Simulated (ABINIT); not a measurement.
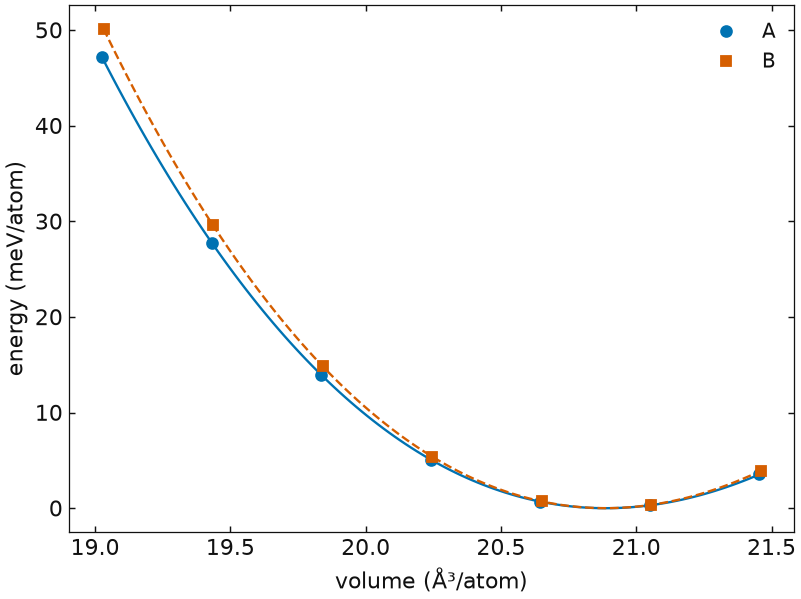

The figure compares two calculations of the energy against volume, each curve from its own zero. The first is for AlP, space group F-43m (No. 216).

The cell holds 2 atoms.

Method: plane-wave DFT, no spin polarisation; energies at scaled volumes of the given cell, shape and fractions fixed, counted from the fit's minimum, third-order Birch-Murnaghan fit (ABINIT 10.8.3). Level: PBE.

- k mesh: 8×8×8
- occupations: Fermi–Dirac
- smearing width: 0.05 eV
- potentials: JTH PAW PBE v2.0
- wave cutoff: 544.2 eV
- program settings: ecut fine grid 1088.46 eV

In the second, Al is replaced by Ga on all its sites, which gives GaP in the same structure.

Which of A and B is the second calculation, and what did the change do?

Answer. A. The equilibrium volume hardly changes (20.89 and 20.89 Å³/atom) and the bulk modulus falls from 83.2 to 76.9 GPa (−7.6 %).

For both, limits of the calculation: pressures at fixed basis lie under the slope of the energies.

V0 and the bulk modulus come from third-order Birch–Murnaghan fits.

Time and hardware: of two timed runs behind this (PBE equation of state; inputs of 2 atoms), the shorter took 49 s of wall time and the longer 85 s, on one thread of Arm Neoverse V1. Launch command: `abinit run.abi > log 2>&1`. The hosts were shared, so the times are rough.
